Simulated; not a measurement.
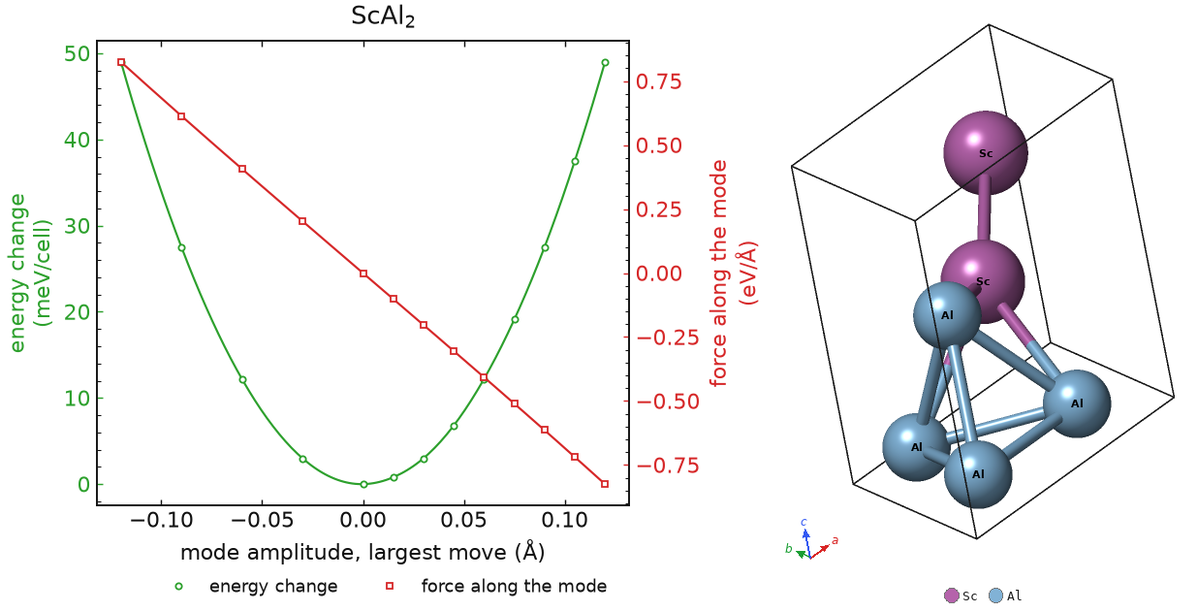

The plot gives the computed energy change and force along the mode against mode amplitude for ScAl₂, space group Fd-3m (No. 227). The cell is drawn beside the plot.

Starting cell:
```
CELL_PARAMETERS angstrom
0.00000 3.76340 3.76340
3.76340 0.00000 3.76340
3.76340 3.76340 0.00000
ATOMIC_POSITIONS crystal
Sc 0.50000 0.50000 0.50000
Sc 0.75000 0.75000 0.75000
Al 0.12500 0.12500 0.12500
Al 0.62500 0.12500 0.12500
Al 0.12500 0.62500 0.12500
Al 0.12500 0.12500 0.62500
```

Displacement pattern for amplitude 1 (x, y, z for each atom, in the order of the cell):
| atom | x | y | z |
| --- | --- | --- | --- |
| Sc1 | 0.00 | 0.00 | 0.00 |
| Sc2 | 0.00 | 0.00 | 0.00 |
| Al3 | 0.41 | 0.41 | −0.82 |
| Al4 | −0.41 | −0.41 | 0.00 |
| Al5 | −0.41 | −0.41 | 0.00 |
| Al6 | 0.41 | 0.41 | 0.82 |

Computed with an electronic-structure code: a normal mode of the cell frozen into a crystal at growing amplitude, by plane-wave density functional theory with PAW datasets, free energies less that of the undisturbed cell; scalar-relativistic. Level: PBEsol, no spin polarisation.

wave cutoff 420 eV; k mesh 12×12×12; occupations Gaussian; smearing width 0.15 eV; k shift (0, 0, 0) (mesh steps); start relaxed.

The points at mode amplitude −0.09, −0.03, 0.06 and 0.12 follow from computed ones by symmetry.

> Does the undistorted structure sit at the bottom of the curve?

Yes: the energy rises on both sides of the starting structure, which is therefore a minimum along this path.

> How does the force along the mode vary with mode amplitude?

It falls from 0.82 eV/Å at mode amplitude −0.120 Å to −0.82 eV/Å at 0.120 Å, and changes sign near 0.000 Å.

> What does the calculation give for the harmonic force constant k (E = k x²/2 near the start)?

6.75 eV/Å².

Cost: 9 of the runs behind this (PBEsol single point; inputs of 6 atoms) took 9.2 to 43 s of wall time each (median 32 s), on 1 to 2 threads of AMD EPYC 7R43 (Zen 3) or Arm Neoverse V1. Launch command of the longest: `dft run input.yaml --threads 2 --pin off --max-ram 5120MiB --backend cpu --events-out ev --progress --plain --runs-dir out`. The hosts were shared, and the program was a development build.
